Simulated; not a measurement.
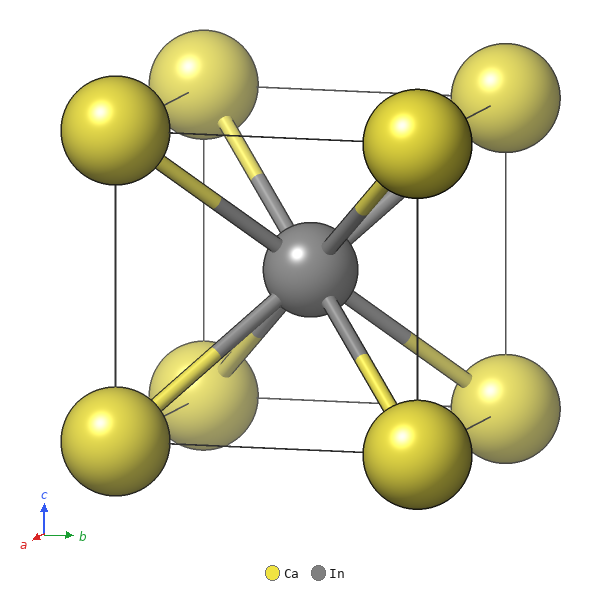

Drawn in the ball-and-stick manner and seen slightly off an axis. The parallelepiped is the conventional unit cell. Cell: a = 3.86 Å, b = 3.86 Å, c = 3.86 Å, α = 90.00°, β = 90.00°, γ = 90.00°.

The structure comes from a structure listed in the Materials Project. Earlier steps of the study may have refined or changed the cell and positions. It went into a calculation with the program.

Q: What structure is drawn here?

A: Chemical formula CaIn. Its lattice is primitive cubic, its space group Pm-3m (No. 221). Prototype: caesium chloride (CsCl, B2) type. The cell has 2 atoms, namely 1 Ca, 1 In. Each Ca is bonded to eight In in a cubic arrangement at about 3.3 Å. Each In atom has eight Ca in a cubic arrangement at about 3.3 Å around it. The bonds build a three-dimensional framework.

Level of theory: DFT PBE, scalar-relativistic, plane waves, PAW. Settings were E_cut = 420 eV, 12×12×12 k-mesh, Gaussian smearing of 0.1 eV, no spin polarisation.

Q: Predict the gap.

A: No gap: in this calculation bands cross the Fermi level.

Q: What net charge does each kind of atom have (Bader)?

A: Ca +1.23 e; In -1.23 e.

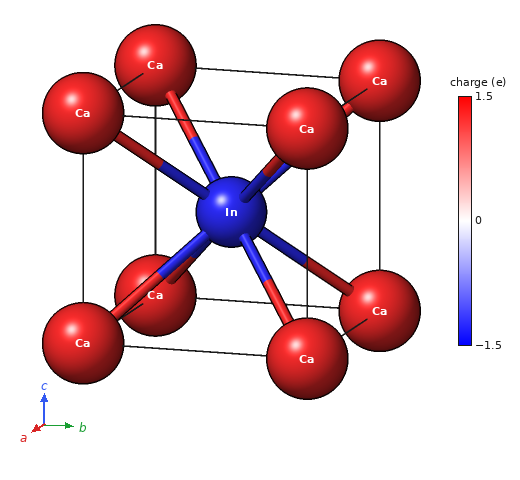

The atoms coloured by those charges. The run's cell of 2 atoms is drawn.

Q: Can this geometry be taken as optimised?

A: Yes. All forces vanish to within 0.01 eV/Å. The pressure is 0.0 GPa, close to zero.

Cost: the PBE single point behind this (2 atoms in its input) took 15 s of wall time on one thread (processor not recorded). The program was a development build.
